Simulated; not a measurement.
Run report: VSi2, geometry relaxation

The run: geometry relaxation of VSi2 (6 atoms in the cell). Method and program: DFT PBE, scalar-relativistic, plane waves, PAW, no spin polarisation.

The structure was made by swapping elements on the sites of another compound; it need not be a known phase. It belongs to a series of runs on one base structure; here: Ti -> V on all its sites, cell and atoms relaxed. Figures and captions count atoms from 1; the log counts them from 0 in places.

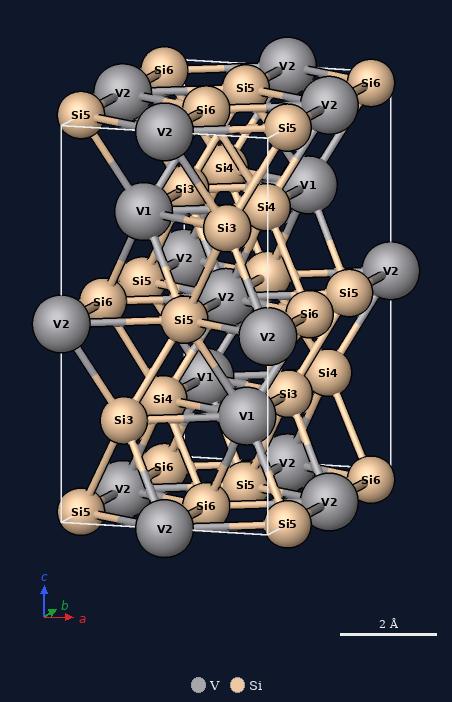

Figure 1. The structure as given in the input (ball-and-stick view of the cell 4 times as large as that of the calculation, set on its symmetry axes, seen slightly off an axis; atoms are numbered from 1 in the order of the input). An atom can appear more than once, as a periodic image.

### Summary

```csv
quantity,value
outcome,converged
space group (tolerance 0.01 Å),Fddd (70)
electrons treated,42
free energy,−8370.8248 eV
Fermi energy,14.173 eV
gap on the k-point mesh,none (metallic)
pressure,0.01 GPa
final volume,76.70 Å³
largest force (length of the vector) at the end,0.004 eV/Å
final cell,"a = 5.812 Å, b = 4.780 Å, c = 4.611 Å, α = 76.44°, β = 53.09°, γ = 50.47°"
hardware,"2 threads of AMD EPYC (Zen 3), 192 GiB of memory available, shared host"
wall time,25 s (CPU time 48 s)
peak memory,0.63 GiB
```

### Remarks

The run has no spin polarisation, so a magnetic state may lie lower.

### Input file
```yaml
crystal:
  lattice:
    - [0.0, 4.011963534, 4.2054087298]
    - [2.273122951, 0.0, 4.2054087298]
    - [2.273122951, 4.011963534, 0.0]
  atoms:
    - { symbol: V, position: [0.75, 0.75, 0.75] }
    - { symbol: V, position: [0.5, 0.5, 0.5] }
    - { symbol: Si, position: [0.0894538325, 0.4105461675, 0.0894538325] }
    - { symbol: Si, position: [0.4105461675, 0.0894538325, 0.4105461675] }
    - { symbol: Si, position: [0.1605461675, 0.8394538325, 0.1605461675] }
    - { symbol: Si, position: [0.8394538325, 0.1605461675, 0.8394538325] }
basis:
  ecutwfc: 420
kpoints:
  mp_grid: { grid: [10, 10, 10] }
hamiltonian:
  xc: pbe
scf:
  occupations: { method: gaussian, width: 0.1 }
output:
  forces: true
  stress: true
  eigenvalues: true
  write_density: true
  write_potential: true
  elf: true
  volumetric_format: npy
relax:
  adjacent_minimum: "off"
  f_tol: 0.01
  max_steps: 60
  cell: { stress_tol: 0.1 }
```

Launch command:
```bash
dft run input.yaml --threads 2 --pin off --max-ram 5120MiB --backend cpu --events-out ev --progress --plain --runs-dir out
```

### The program's output
```
Engine: dft, x86_64-unknown-linux-gnu
Pseudopotentials: kind: paw
Pseudopotential: V, paw, valence charge 13, recommended cutoff 420 eV (normal), V.paw
Pseudopotential: Si, paw, valence charge 4, recommended cutoff 420 eV (normal), Si.paw
Functional definition: PBE
  parameter kappa = 0.804
  parameter beta = 0.06672455060314922
  exchange = pbe_x(kappa = kappa, mu = beta*pi^2/3)
  correlation = pbe_c(beta = beta)
Crystal: 6 atoms, lattice volume = 76.704 Å³
Basis set: ecut = 420 eV, 1489 PW (Γ), exchange–correlation on 80×64×64 points (8 copies of the dense FFT grid, shifted against one another)
Bands: 27, of which v1, the nominal top of the filled ones, is band 21 counted from 1 (20 counted from 0)
Symmetry: 8 space group operations
Space group: Fddd (ITA 70), of the structure as read, at distance tolerance 4.2e-5 Å
k-points: 171 of 1000
Non-local potential: V, projectors of the file, l = 0: 3, l = 1: 2, l = 2: 3, l = 3: 1
Non-local potential: Si, projectors of the file, l = 0: 2, l = 1: 2, l = 2: 2
PAW form: soft (Blöchl's): semilocal exchange-correlation on the pseudo side does not see the compensation charge
PAW one-centre angular grid: V, 590 points (default); XC on 64 Gauss nodes
PAW one-centre angular grid: Si, 110 points (default); XC on 64 Gauss nodes
Initial density: superposition of atomic densities (neutral atoms: chi_scale 0, normalization atom), corrected by the library's trained network
Initial wavefunctions: pseudopotential atomic-orbital guess
Functional: x = pbe(κ = 0.804, μ = 0.2195149727645171), c = pbe(β = 0.06672455060314922)
SCF iter   1: F=—  HF=-8370.831399 eV  |F-HF|=—  |Δ(HF+E_count)|=         —  Δρ=9.33e-3  dr2=6.98e-2  ethr=1.77e-3  ⟨swp⟩=6.0  Hψ=20777  notcnv=0
preconditioner: auto → Kerker (q_TF=auto, 2.468 Å⁻¹)  [metal: Δε(μ)=0.004 eV  Ē_g=6.380 eV  σ=0.100 eV  W_gap=0.02  n_scr=16 (ndim 8)  ℏωp=21.6 eV  f_vac=0.000  D(μ)=3.12/eV (n_scr^D=16)]
SCF iter   2: F=—  HF=-8370.824696 eV  |F-HF|=—  |Δ(HF+E_count)|=   6.70e-3  Δρ=3.30e-3  dr2=5.06e-3  ethr=1.66e-4  ⟨swp⟩=2.0  Hψ=6736  notcnv=0  defer=94
SCF iter   3: F=—  HF=-8370.824691 eV  |F-HF|=—  |Δ(HF+E_count)|=   4.17e-6  Δρ=1.17e-3  dr2=4.56e-4  ethr=1.20e-5  ⟨swp⟩=2.0  Hψ=5214  notcnv=0  defer=94
SCF iter   4: F=—  HF=-8370.824805 eV  |F-HF|=—  |Δ(HF+E_count)|=   1.14e-4  Δρ=2.06e-4  dr2=2.64e-5  ethr=1.09e-6  ⟨swp⟩=2.0  Hψ=5569  notcnv=0  defer=94
SCF iter   5: F=—  HF=-8370.824807 eV  |F-HF|=—  |Δ(HF+E_count)|=   2.17e-6  Δρ=2.57e-5  dr2=2.13e-7  ethr=6.28e-8  ⟨swp⟩=2.0  Hψ=5381  notcnv=0  defer=94
SCF iter   6: F=-8370.824807 eV  HF=-8370.824808 eV  |F-HF|=3.73e-8  |Δ(HF+E_count)|=   1.02e-7  Δρ=1.03e-5  dr2=6.74e-8  ethr=2.38e-10  ⟨swp⟩=11.5  Hψ=29114  notcnv=0
SCF 1 converged in 6 iterations: F = -8370.824807 eV  dr2 = 6.74e-8
  greatest PAW one-centre occupation: 0.999 electrons in one spin orbital (limit 2), on the V atom at site 1 (counted from 0), in its partial waves of l = 0
relax step   1: F+E_penalty+E_count = -8370.82480749 eV  Δ(F+E_penalty+E_count) = +0.000e0 eV  max|allowed force component| = 3.628e-3 eV/Å  Δτ_max = 0.0000 Å  P = +0.015 GPa  Ω = 76.704 Å³  (6 SCF iters, dr2 threshold 1.00e-7 eV, accepted)
Initial density: handed on by an earlier stage of this run
Initial wavefunctions: pseudopotential atomic-orbital guess (no wavefunctions were taken with the density)
iter 1 solved again at ethr=4.12e-7 eV; its pass at ethr=3.10e-3 eV (dr2=1.73e-4 eV) is discarded
SCF iter   1: F=—  HF=-8370.824806 eV  |F-HF|=—  |Δ(HF+E_count)|=         —  Δρ=1.02e-5  dr2=6.57e-8  ethr=4.12e-7  ⟨swp⟩=3.0  Hψ=31857  notcnv=0
eigensolver tolerance schedule: the retry pair's looser diagonalisation over-reported the residual by 2637.41 of it (diagonalisation noise at 0.54 of the residual, at the tolerance the schedule requests for it); recorded, not acted on — ethr = c·dr2/N_el stays at c = 1.0e-1
preconditioner: auto → Kerker (q_TF=auto, 2.468 Å⁻¹)  [metal: Δε(μ)=0.012 eV  Ē_g=6.426 eV  σ=0.100 eV  W_gap=0.07  n_scr=16 (ndim 8)  ℏωp=21.6 eV  f_vac=0.000  D(μ)=3.07/eV (n_scr^D=16)]
SCF iter   2: F=—  HF=-8370.824808 eV  |F-HF|=—  |Δ(HF+E_count)|=   1.64e-6  Δρ=4.52e-6  dr2=1.10e-8  ethr=1.56e-10  ⟨swp⟩=2.3  Hψ=7209  notcnv=0
SCF iter   3: F=—  HF=-8370.824808 eV  |F-HF|=—  |Δ(HF+E_count)|=  3.44e-10  Δρ=1.17e-6  dr2=6.43e-10  ethr=2.62e-11  ⟨swp⟩=1.4  Hψ=4746  notcnv=0
iter 4 did not close the SCF: its close was put off for the readings that it lacked (scf_convergence_deferred on its scf_iter line)
SCF iter   4: F=-8370.824808 eV  HF=-8370.824808 eV  |F-HF|=5.09e-11  |Δ(HF+E_count)|=  1.20e-10  Δρ=3.22e-7  dr2=8.09e-11  ethr=1.53e-12  ⟨swp⟩=2.0  Hψ=5535  notcnv=0
iter 5 did not close the SCF: its close was put off for the readings that it lacked (scf_convergence_deferred on its scf_iter line)
SCF iter   5: F=-8370.824808 eV  HF=-8370.824808 eV  |F-HF|=1.82e-12  |Δ(HF+E_count)|=  3.64e-12  Δρ=4.90e-8  dr2=8.38e-13  ethr=1.00e-12  ⟨swp⟩=1.0  Hψ=4617  notcnv=0
SCF iter   6: F=-8370.824808 eV  HF=-8370.824808 eV  |F-HF|=1.82e-12  |Δ(HF+E_count)|=  1.82e-12  Δρ=1.30e-8  dr2=1.37e-13  ethr=1.00e-12  ⟨swp⟩=3.1  Hψ=16056  notcnv=0
SCF 2 converged in 6 iterations: F = -8370.824808 eV  dr2 = 1.37e-13
relax step   2: F+E_penalty+E_count = -8370.82480752 eV  Δ(F+E_penalty+E_count) = -3.557e-8 eV  max|allowed force component| = 3.593e-3 eV/Å  Δτ_max = 0.0000 Å  P = +0.015 GPa  Ω = 76.704 Å³  stress off target by 5.96e-2 GPa  SCF on the basis re-selected at this cell (its energy is not comparable with the rows above)  (6 SCF iters)
```

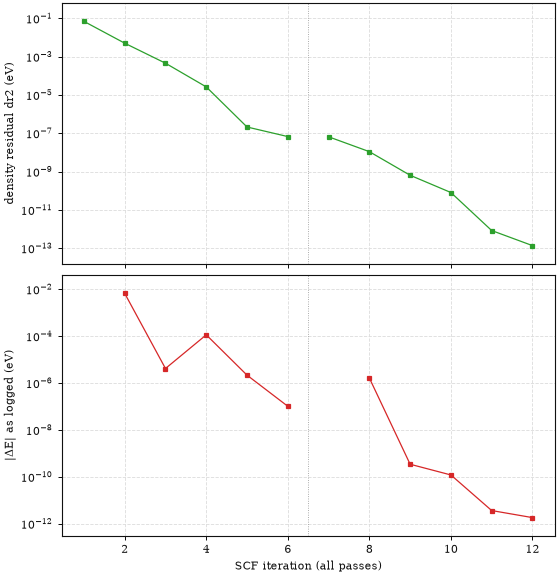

Figure 2. Convergence of the self-consistent field: density residual dr2 and size of the energy change against the SCF iteration. The dotted lines part the SCF passes of the relaxation: geometry steps, rejected trials and re-solves on a re-selected basis. The passes take 6 and 6 iterations.

```
basis re-selected at this cell: Δ(F+E_penalty+E_count) = -3.557e-8 eV, ΔP = -0.000 GPa vs the last step (what re-selecting the basis moved, of the pressure what is left beyond the Pulay correction that the steps carried, after the strain that the cell walked since its last selection, with what the two solves' SCF thresholds leave and, on support functions, any second-order correction that the steps lacked; it is no measure of the basis error at this ecutwfc). This SCF's stress stands 5.96e-2 GPa from its target on what of the cell is left free (relax.cell.stress_tol is 1.00e-1 GPa) and its largest allowed force component is 3.59e-3 eV/Å (relax.f_tol is 1.00e-2 eV/Å): within both
SCF converged after 6 iterations
Free energy (F): -8370.824808 eV
Harris-Foulkes:  -8370.824808 eV  (|F-HF|=1.82e-12)
Internal energy: -8370.809483 eV  (E = F + TS)
E sigma→0 (E₀):  -8370.817145 eV
Entropy (-TS):   -0.015325 eV (-2.554 meV/atom)
Fermi energy:    14.172865 eV
--- Per-component energies (eV) ---
  E_band       = -237.565131
  E_kinetic    = 850.927047
  E_local      = -2561.710199  (includes V_loc(G=0)·N_el)
  E_nonlocal   = 9.348120
  E_hartree    = 1200.429079
  E_xc         = -490.026878
  E_vxc        = -529.162983  (∫ρ·V_xc dr)
  E_paw        = -4277.648279  (= ΣΔE_a)
  E_vpaw       = -407.825816  (= ΣTr[D̂ρ^β])
  E_aug_tail   = 0.000566  (compensation charges beyond the density's cutoff)
  E_ewald      = -3102.128938
  E_smearing   = -0.015325  (= −TS)
  E_closure    = -0.000000  (closes the sum)
  Σ components = -8370.824808   (vs F -8370.824808, Δ=0.00e0)
--- Forces (eV/Å), atoms counted from 1 ---
  atom   1  V      0.00000000     0.00000000     0.00000000
  atom   2  V      0.00000000    -0.00000000    -0.00000000
  atom   3  Si     0.00000000    -0.00359319    -0.00000000
  atom   4  Si     0.00000000     0.00359319    -0.00000000
  atom   5  Si     0.00000000     0.00359319     0.00000000
  atom   6  Si     0.00000000    -0.00359319     0.00000000
  max |Σ_I F_I| component: 1.39e-17 eV/Å
--- Stress (GPa, compression-positive) ---
       -0.013548      -0.000000       0.000000
       -0.000000       0.059608       0.000000
        0.000000       0.000000      -0.001256
  P = ⅓ Tr σ = 0.0149 GPa (0.149 kbar)
--- Band table (eV; the first three rows and the last of 171) ---
  k-point 0: bands = ["-49.8349", "-49.8151", "-23.8123", "-23.7922", "-23.7175", "-23.7093", "-23.6532", "-23.6429", "0.5202", "6.7446", "7.9291", "8.1846", "8.3010", "9.7182", "10.2479", "10.8138", "11.0933", "11.6598", "11.8542", "12.1257", "12.3029", "15.0158", "16.4352", "16.6640", "16.6907", "16.7461", "16.8830"]
  k-point 1: bands = ["-49.8345", "-49.8154", "-23.8116", "-23.7918", "-23.7192", "-23.7102", "-23.6524", "-23.6433", "0.6334", "6.5859", "7.4045", "8.0140", "8.7145", "9.8460", "10.0831", "10.8578", "11.2271", "11.5647", "12.1139", "12.1611", "12.2871", "14.9391", "16.3172", "16.3843", "16.4881", "16.6971", "16.8697"]
  k-point 2: bands = ["-49.8334", "-49.8164", "-23.8104", "-23.7897", "-23.7259", "-23.7103", "-23.6505", "-23.6441", "0.9671", "6.2157", "6.5425", "7.9906", "8.6995", "9.5893", "10.4963", "10.5681", "11.6627", "11.8121", "12.1934", "12.3572", "12.6522", "14.7215", "15.9826", "16.0767", "16.2518", "16.3175", "16.9565"]
  k-point 170: bands = ["-49.8249", "-49.8249", "-23.7675", "-23.7675", "-23.7588", "-23.7588", "-23.6404", "-23.6404", "2.5050", "2.5050", "8.5148", "8.5148", "8.9930", "8.9930", "10.4361", "10.4361", "11.9755", "11.9755", "12.4029", "12.4029", "13.8600", "13.8600", "16.4939", "16.4939", "16.5017", "16.5017", "17.0850"]
--- Relaxed structure (1 steps of the walk, 1 accepted, 1 SCFs on fresh bases) ---
  F+E_penalty+E_count = -8370.82480752 eV   max|allowed force component| = 3.593e-3 eV/Å   (the final SCF, on the basis selected at the relaxed cell)
  cell:  # Å, volume = 76.7040 Å³
    - [0.0, 4.011963534, 4.2054087298]
    - [2.273122951, 0.0, 4.2054087298]
    - [2.273122951, 4.011963534, 0.0]
  atoms:
    - { symbol: V, position: [0.75, 0.75, 0.75] }
    - { symbol: V, position: [0.49999999999999994, 0.5, 0.5] }
    - { symbol: Si, position: [0.0894538325, 0.4105461675, 0.0894538325] }
    - { symbol: Si, position: [0.41054616749999995, 0.08945383250000005, 0.41054616749999995] }
    - { symbol: Si, position: [0.16054616749999995, 0.8394538325, 0.16054616749999995] }
    - { symbol: Si, position: [0.8394538324999999, 0.16054616750000006, 0.8394538324999998] }
```

### Trajectory as extended XYZ (Å, eV, eV/Å), 2 frames, from step=1 to step=2
```
6
Lattice="0.0000 4.0120 4.2054 2.2731 0.0000 4.2054 2.2731 4.0120 0.0000" Properties=species:S:1:pos:R:3:forces:R:3 step=1 energy=-8370.82481 pressure_GPa=0.02
V     3.4097    6.0179    6.3081    0.0000   0.0000   0.0000
V     2.2731    4.0120    4.2054    0.0000   0.0000   0.0000
Si    1.1366    0.7178    2.1027    0.0000  -0.0036   0.0000
Si    1.1366    3.2942    2.1027    0.0000   0.0036   0.0000
Si    2.2731    1.2882    4.2054    0.0000   0.0036   0.0000
Si    2.2731    6.7357    4.2054    0.0000  -0.0036   0.0000
6
Lattice="0.0000 4.0120 4.2054 2.2731 0.0000 4.2054 2.2731 4.0120 0.0000" Properties=species:S:1:pos:R:3:forces:R:3 step=2 energy=-8370.82481 pressure_GPa=0.01
V     3.4097    6.0179    6.3081    0.0000   0.0000   0.0000
V     2.2731    4.0120    4.2054    0.0000   0.0000   0.0000
Si    1.1366    0.7178    2.1027    0.0000  -0.0036   0.0000
Si    1.1366    3.2942    2.1027    0.0000   0.0036   0.0000
Si    2.2731    1.2882    4.2054    0.0000   0.0036   0.0000
Si    2.2731    6.7357    4.2054    0.0000  -0.0036   0.0000
```

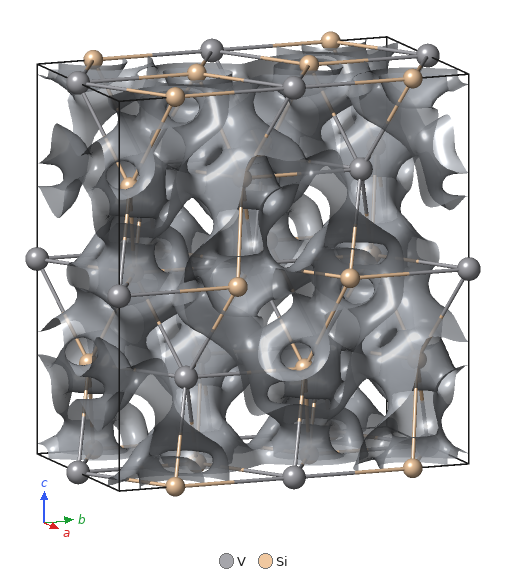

Figure 3. Isosurface of the electron localisation function at 0.55 (grey), seen slightly off an axis. Core shells and regions of very low density are left out. Sticks mark near contacts. The outline is the cell set on symmetry axes. Values along some short contacts: Si–Si (2.46 Å): the ELF peaks at about 0.75 between the atoms, which marks a shared electron pair. V–Si (2.50 Å): the ELF is about 0.40 at the midpoint. In a PAW calculation such maps are meaningful between the atoms, not at the nuclei.

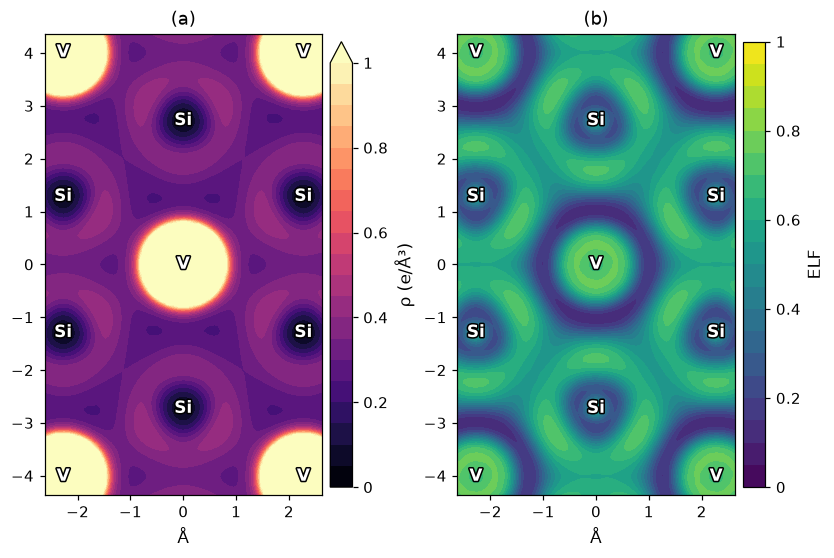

Figure 4. (a) valence charge density (pseudo); (b) electron localisation function on the (001) plane of the conventional cell. The section cuts through V and Si sites. V–Si (2.61 Å): the density is about 0.33 e/Å³ at the midpoint; the ELF is about 0.45 at the midpoint. V–Si (2.72 Å): the density is about 0.27 e/Å³ at the midpoint; the ELF is about 0.40 at the midpoint. Away from the nuclei the density in this plane falls to 0.25 e/Å³ at its lowest. The strong features right at V lie inside the PAW spheres (semicore, d or f shells) and say nothing about bonding.
